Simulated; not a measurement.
Run report: C, single-point calculation

System: C (2 atoms in the cell).
Method: DFT PBEsol+D3(BJ), scalar-relativistic, plane waves, PAW, PAW set soft_1, no spin polarisation.

The structure derives from an entry of the Crystallography Open Database. Figures and captions count atoms from 1; the log counts them from 0 in places.

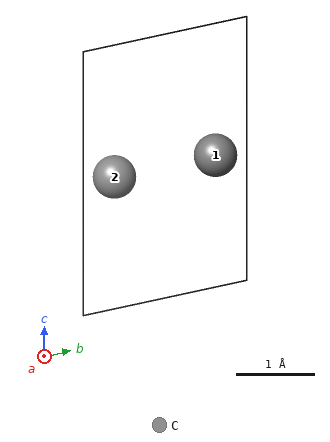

The structure (ball-and-stick view of the cell of the calculation, set on other vectors, along the a axis; atoms are numbered from 1 in the order of the input). Near neighbours in the crystal (not all of them lie inside the picture): C has 3 C at 1.34 to 1.55 Å.

**Input**
```yaml
crystal:
  lattice:
    - [1.2495711806, 0.7214402575, 3.3377940636]
    - [-1.2495711806, 0.7214402575, 3.3377940636]
    - [0.0, -1.4428805149, 3.3377940636]
  atoms:
    - { symbol: C, position: [0.1421744425, 0.1909927899, 0.1665836162] }
    - { symbol: C, position: [0.8578255575, 0.8090072101, 0.8334163838] }
basis:
  ecutwfc: 520.0
kpoints:
  mp_grid: { grid: [15, 15, 15] }
hamiltonian:
  xc: pbesol
  pseudopotentials: { kind: paw, paw: { folder: soft_1 } }
  dispersion: d3bj
scf:
  occupations: { method: gaussian, width: 0.05 }
output:
  forces: true
  stress: true
  eigenvalues: true
  write_density: true
  write_potential: true
  elf: true
  volumetric_format: npy
```

Run on 1 thread of AMD EPYC (Zen 3), 32 GiB of memory available, shared host.

Launch command:
```bash
dft run input.yaml --threads 1 --pin off --max-ram 2048MiB --backend cpu --events-out ev --progress --plain --runs-dir out
```

**Log**
```
Warning: [file] the record states the generating functional pbe (its physics header spells it `PBE`), which answers neither for hamiltonian.xc's functional nor for the pbesol family's — results may be inconsistent (PPs are generated against a specific XC)
basis.fft_grid_basis auto: the FFT boxes are laid along the combinations [[1, -1, 0], [0, 1, 0], [0, -1, 1]] of the cell's own vectors, 2.499, 3.636 and 2.499 Å long. The dense box has 20×30×20 points. Along the cell's own vectors, as sized, it would have 30×30×30, 2.25 times as many. basis.fft_grid_basis: typed keeps the cell's own vectors: state it where this run's energies or levels are differenced outside the engine with another run's, or held beside a run that keeps those vectors. Those combinations have planes normal to reciprocal vector 3, as the cell's own vectors have. Each planar average written beside output.write_density, output.write_potential has a row for each plane of the box: 20. The volumetric files lie along those combinations, not along the cell's own vectors: a cube or XSF file states them, and fields.json those of NumPy files.
Engine: dft, x86_64-unknown-linux-gnu
Pseudopotentials: kind: paw
Pseudopotential: C, paw, valence charge 4, recommended cutoff 420 eV (normal), [file]
Functional definition: PBEsol
  exchange = pbesol_x
  correlation = pbesol_c
Crystal: 2 atoms, lattice volume = 18.054 Å³
Basis set: ecut = 520 eV, 517 PW (Γ), FFT grids on a1−a2, a2, −a2+a3, exchange–correlation on 40×60×40 points (8 copies of the dense FFT grid, shifted against one another)
Bands: 8, of which v1, the nominal top of the filled ones, is band 4 counted from 1 (3 counted from 0)
Symmetry: 2 space group operations
Space group: P-1 (ITA 2), of the structure as read, at distance tolerance 2.6e-5 Å
k-points: 1688 of 3375
Non-local potential: C, projectors of the file, l = 0: 2, l = 1: 2, l = 2: 1
PAW form: soft (Blöchl's): semilocal exchange-correlation on the pseudo side does not see the compensation charge
PAW frozen core: C, regenerated for the run's functional, and the local potential with it (the file was generated under x = pbe(κ = 0.804, μ = 0.2195149727645171), c = pbe(β = 0.06672455060314922))
PAW one-centre angular grid: C, 110 points (default); XC on 64 Gauss nodes
Initial density: superposition of atomic densities (chi_scale 0.1, normalization cell)
Initial wavefunctions: pseudopotential atomic-orbital guess
Functional: x = pbesol(κ = 0.804, μ = 0.12345679012345678), c = pbesol(β = 0.046)
SCF iter   1: F=—  HF=-494.182226 eV  |F-HF|=—  |Δ(HF+E_count)|=         —  Δρ=1.23e-1  dr2=2.28e0  ethr=3.10e-3  ⟨swp⟩=4.3  Hψ=89951  notcnv=0
preconditioner: auto → none  [insulator: Δε(μ)=0.099 eV  Ē_g=18.632 eV  σ=0.050 eV  W_gap=0.84  n_scr=2 (ndim 8)  ℏωp=24.7 eV  f_vac=0.000  D(μ)=0.01/eV (n_scr^D=0)  ε∞_Penn≈2.8]
SCF iter   2: F=—  HF=-493.353720 eV  |F-HF|=—  |Δ(HF+E_count)|=   8.29e-1  Δρ=5.18e-2  dr2=3.85e-1  ethr=3.10e-3  ⟨swp⟩=2.5  Hψ=39671  notcnv=0
SCF iter   3: F=—  HF=-493.204849 eV  |F-HF|=—  |Δ(HF+E_count)|=   1.49e-1  Δρ=3.62e-3  dr2=9.12e-4  ethr=3.10e-3  ⟨swp⟩=2.4  Hψ=29766  notcnv=0
SCF iter   4: F=—  HF=-493.205573 eV  |F-HF|=—  |Δ(HF+E_count)|=   7.24e-4  Δρ=3.27e-4  dr2=2.30e-5  ethr=1.14e-5  ⟨swp⟩=2.4  Hψ=33581  notcnv=0
SCF iter   5: F=—  HF=-493.205586 eV  |F-HF|=—  |Δ(HF+E_count)|=   1.33e-5  Δρ=7.08e-5  dr2=5.78e-7  ethr=2.88e-7  ⟨swp⟩=2.8  Hψ=20261  notcnv=0
SCF iter   6: F=-493.205587 eV  HF=-493.205587 eV  |F-HF|=3.36e-9  |Δ(HF+E_count)|=   5.40e-7  Δρ=6.44e-6  dr2=5.54e-9  ethr=1.25e-9  ⟨swp⟩=9.5  Hψ=96602  notcnv=0
SCF 1 converged in 6 iterations: F = -493.205587 eV  dr2 = 5.54e-9
  greatest PAW one-centre occupation: 0.668 electrons in one spin orbital (limit 2), on the C atom at site 1 (counted from 0), in its partial waves of l = 0
```

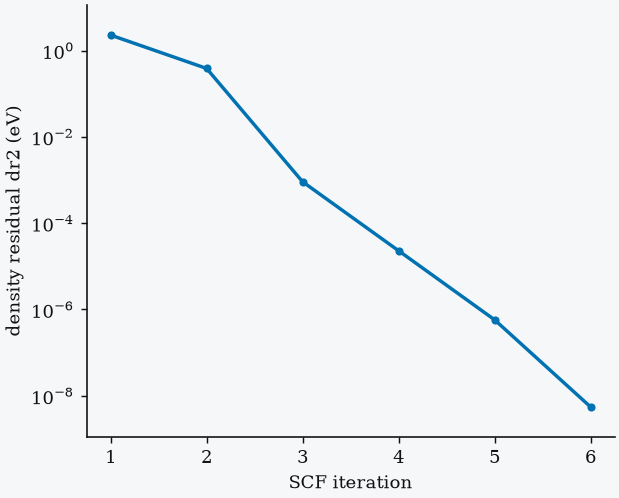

Convergence of the self-consistent field: density residual dr2 against the SCF iteration. The residual falls at every step.

```
SCF converged after 6 iterations
Free energy (F): -493.205587 eV
Harris-Foulkes:  -493.205587 eV  (|F-HF|=3.36e-9)
Internal energy: -493.205561 eV  (E = F + TS)
E sigma→0 (E₀):  -493.205574 eV
Entropy (-TS):   -0.000026 eV (-0.013 meV/atom)
Fermi energy:    6.602584 eV
--- Per-component energies (eV) ---
  E_band       = -18.499893
  E_kinetic    = 174.815025
  E_local      = -286.709627  (includes V_loc(G=0)·N_el)
  E_nonlocal   = 47.033165
  E_hartree    = 88.241225
  E_xc         = -92.537248
  E_vxc        = -114.365798  (∫ρ·V_xc dr)
  E_paw        = -192.286392  (= ΣΔE_a)
  E_vpaw       = -15.755343  (= ΣTr[D̂ρ^β])
  E_aug_tail   = 0.000002  (compensation charges beyond the density's cutoff)
  E_ewald      = -231.583905
  E_disp       = -0.220005  (pairwise vdW)
  E_core_change = 0.042201  (= ΣΔE_core)
  E_smearing   = -0.000026  (= −TS)
  E_closure    = -0.000000  (closes the sum)
  Σ components = -493.205587   (vs F -493.205587, Δ=0.00e0)
--- Forces (eV/Å), atoms counted from 1 ---
  atom   1  C      5.90717228    -0.85688408     0.00424048
  atom   2  C     -5.90717228     0.85688408    -0.00424048
  max |Σ_I F_I| component: 0.00e0 eV/Å
--- Stress (GPa, compression-positive) ---
       -9.382922      -9.934356      -0.050102
       -9.934363     -12.477805       0.026705
       -0.050103       0.026706      -0.443125
  P = ⅓ Tr σ = -7.4346 GPa (-74.346 kbar)
--- Band table (eV; the first three rows and the last of 1688) ---
  k-point 0: bands = ["-12.6637", "0.3668", "2.0094", "5.5417", "10.9339", "12.4701", "16.8151", "17.6252"]
  k-point 1: bands = ["-12.5596", "0.4702", "1.7488", "5.1586", "11.0771", "12.6429", "17.1781", "17.3102"]
  k-point 2: bands = ["-12.2483", "0.7774", "1.0168", "4.2211", "11.5090", "13.0086", "16.2681", "18.2898"]
  k-point 1687: bands = ["-8.0454", "-5.3023", "-0.2437", "3.8339", "10.0190", "13.3858", "18.1623", "19.3238"]
```

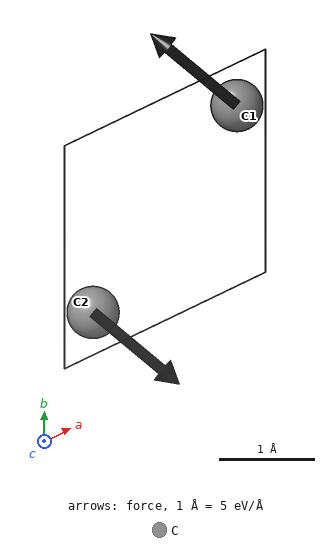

Forces on the atoms as black arrows (ball-and-stick view of the cell of the calculation, set on other vectors, along the c axis; atoms are numbered from 1 in the order of the input). The largest act on C1, C2 (5.97 eV/Å). The geometry is not a stationary point of this energy.

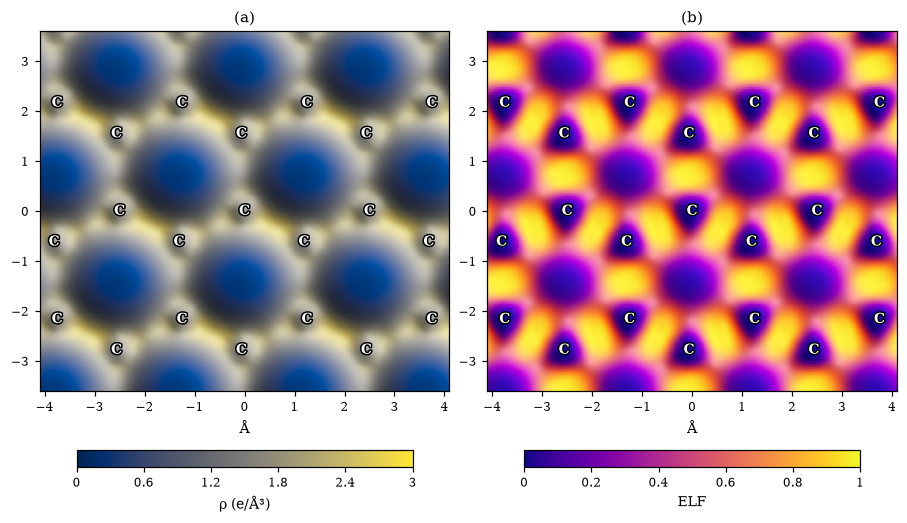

(a) valence electron density; (b) ELF on the (001) plane of the conventional cell. The section cuts through C sites. C–C (1.34 Å): ρ at the midpoint is about 2.4 e/Å³, a local maximum along the line; the ELF peaks at about 0.95 between the atoms (inside overlapping PAW spheres, so only a guide) (a multiple bond by its length, whose ELF region spreads away from the axis). C–C (1.45 Å): ρ at the midpoint is about 1.9 e/Å³; the ELF peaks at about 0.95 between the atoms (localised, shared-pair bonding). C–C (1.55 Å): ρ is about 1.6 e/Å³ halfway; the ELF peaks at about 0.95 between the atoms, which marks a shared electron pair. Away from the nuclei the density in this plane falls to 0.15 e/Å³ at its lowest. The plotted fields are those of the smooth pseudo-waves, so they aren't physical inside the PAW spheres.

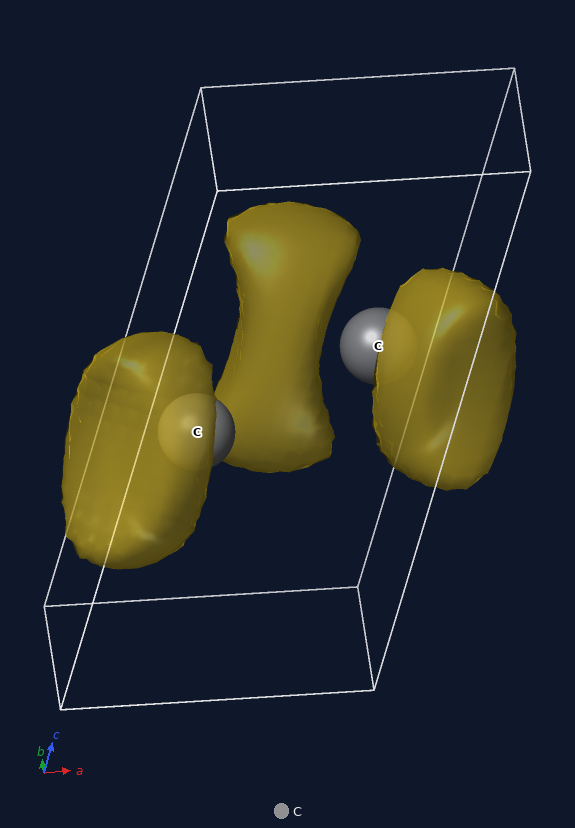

Isosurface of the electron localisation function at 0.7 (yellow), seen at an oblique angle. Only the valence region is drawn (cores and ρ < 0.01 e/Å³ removed). Sticks mark near contacts. The outline is the cell set on symmetry axes. Along the contacts the grid gives the following. C–C (1.34 Å): the ELF peaks at about 0.95 between the atoms (inside overlapping PAW spheres, so only a guide); a double or triple bond. C–C (1.45 Å): the ELF peaks at about 0.95 between the atoms, which marks localised, shared-pair bonding.

**Summary**

| quantity | value |
| --- | --- |
| outcome | converged |
| space group (tolerance 0.01 Å) | P-1 (2) |
| electrons treated | 8 |
| free energy | −493.2056 eV |
| Fermi energy | 6.603 eV |
| gap on the k-point mesh | 0.09 eV |
| pressure | −7.43 GPa |
| largest force (length of the vector) | 5.969 eV/Å |
| wall time | 28 s |
| peak memory | 0.67 GiB |

**Notes**

The program warns: the PAW datasets were made with another functional.
